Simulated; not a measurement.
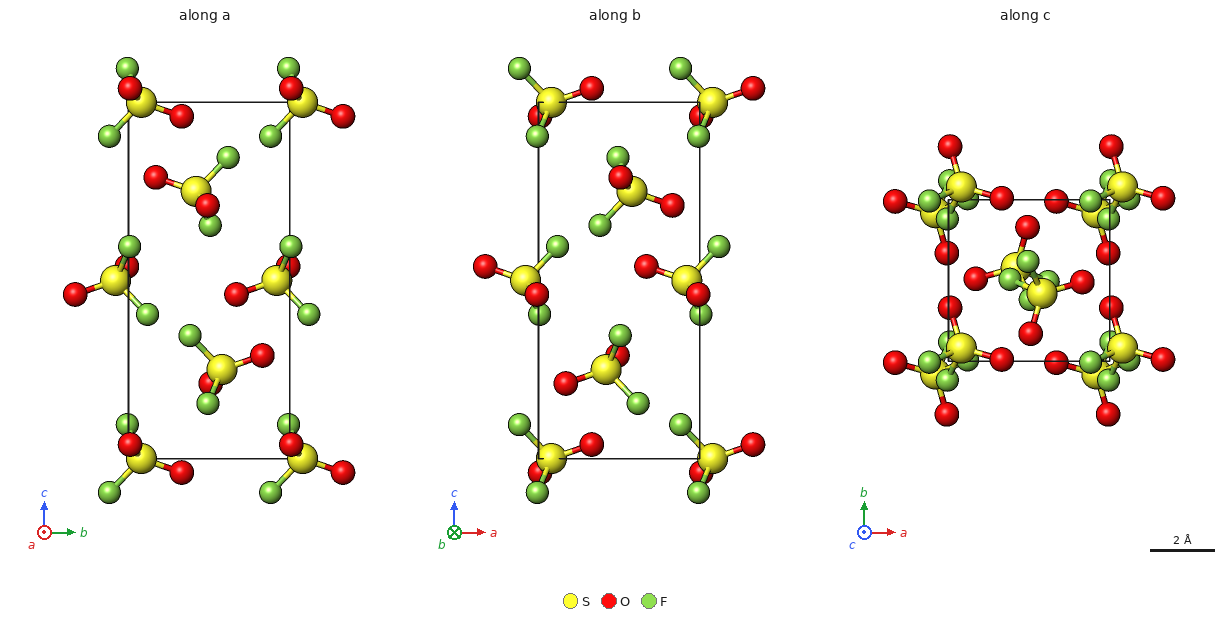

Ball-and-stick representation of a periodic structure, projected along the a axis, along the b axis and along the c axis. The frame is the conventional unit cell; atoms at its boundary are shown with their periodic copies. Finite groups of bonded atoms are drawn whole.

The bonds drawn are F–S up to 1.88 Å, O–S up to 1.98 Å (cut-off distances).

The composition is SO₂F₂.

**Give the coordination environment of O.**

One S at about 1.4 Å.

**What are the neighbours of S?**

Each S has two O and two F in a distorted tetrahedral arrangement (about 1.4 Å to O, 1.5 Å to F).

**Is the bonded network molecular, chain-like, layered or three-dimensional?**

The bonds build separate SO2F2 groups.

Starting structure: a structure listed in the Materials Project. Earlier steps of the study may have refined or changed the cell and positions. It was run through an electronic-structure code as a DFT input.

At this level of theory the cell isn't at rest (compressed, at 6 GPa and force components up to 1.3 eV/Å), so its distances can differ from those at equilibrium, the more so the softer the solid.

Time and hardware: the run behind this (20 atoms in its input) took 45 s of wall time on one thread of Intel Xeon Platinum 8488C (Sapphire Rapids). Command: `dft run input.yaml --threads 1 --pin off --max-ram 2560MiB --backend cpu --events-out ev --progress --plain --runs-dir out`. The host was shared, so the time is rough. The program was a development build.
